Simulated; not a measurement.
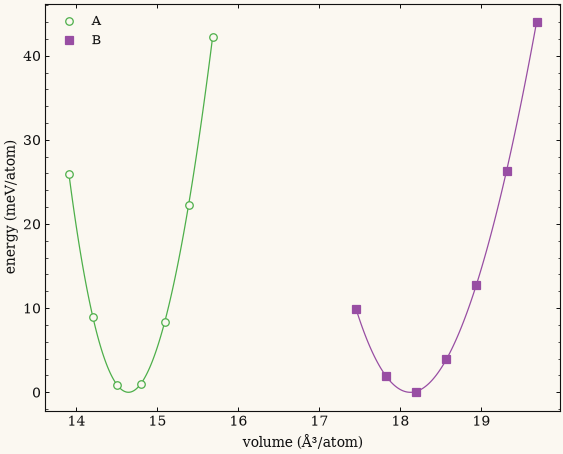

The figure compares two calculations of the energy against volume, each curve from its own zero. The first is for HfN, space group F-43m (No. 216).

The cell holds 2 atoms.

Computed with an electronic-structure code: plane-wave DFT, no spin polarisation; energies at scaled volumes of the given cell, shape and fractions fixed, counted from the fit's minimum, third-order Birch-Murnaghan fit. Level: HSE06.

k mesh 6×6×6; occupations Fermi–Dirac; smearing width 0.05 eV; potentials built-in PAW; wave cutoff 420 eV; density cutoff 1680 eV.

In the second, Hf is replaced by Y on all its sites, which gives YN in the same structure.

Q: Which of A and B is the second calculation, and what did the change do?

A: B. The equilibrium volume rises from 14.64 to 18.12 Å³/atom (+24 %) and the bulk modulus falls from 206 to 120 GPa (−42 %).

V0 and the bulk modulus come from third-order Birch–Murnaghan fits.

Run times: of two timed runs behind this (HSE06 equation of state; inputs of 2 atoms), the shorter needed 77 s of wall time and the longer 1.9 min, on 2 threads of AMD EPYC 7R13 (Zen 3). The hosts were shared, so the times are rough. The program was a development build.
